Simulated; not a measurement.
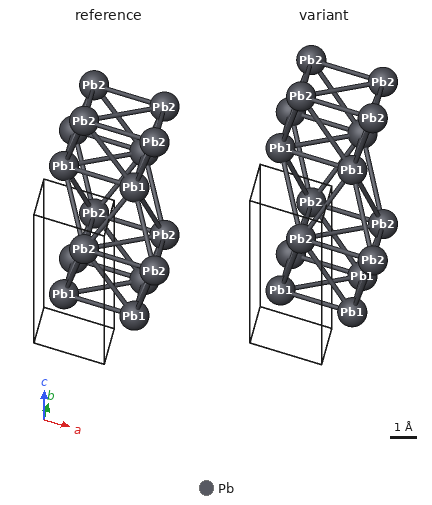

Left: a symmetric starting cell of Pb. Right: the same structure after one change, at the same scale. The picture is a ball-and-stick view of the cell of the calculation, repeated 2 × 2 × 2 with one cell outlined, seen from a free direction.

Theory: DFT PBE, scalar-relativistic, plane waves, PAW. Set-up: plane-wave cutoff 420 eV; k-point mesh 15 × 15 × 8; occupations gaussian; smearing width 0.1 eV; no spin polarisation.

**Which change leads from the left to the right?**

The cell is strained by +10.9 % along c and +1.9 % across it (volume +15.2 %), the atoms keeping their fractional coordinates. No relaxation follows. The starting cell wasn't computed here and needn't be at equilibrium, so the pressure needn't be due to the change alone.

**How do the computed properties respond?**

Among the bonded contacts that change: Pb–Pb 3.442 → 3.715 Å, Pb–Pb 3.480 → 3.547 Å. The space group stays P6_3/mmc (No. 194). The pressure is −1.9 GPa (not all of it need come from the change, since the unchanged cell can be under pressure at this level too). The principal stresses (compression positive) are −3.5 GPa along c and −1.1 GPa across it. All forces vanish by symmetry.

Cost: the PBE single point behind this (2 atoms in its input) took 16 s of wall time on one thread (processor not recorded). Command: `dft run input.yaml --threads 1 --pin off --max-ram 1331MiB --backend cpu --events-out ev --progress --plain --runs-dir out`. The program was a development build.
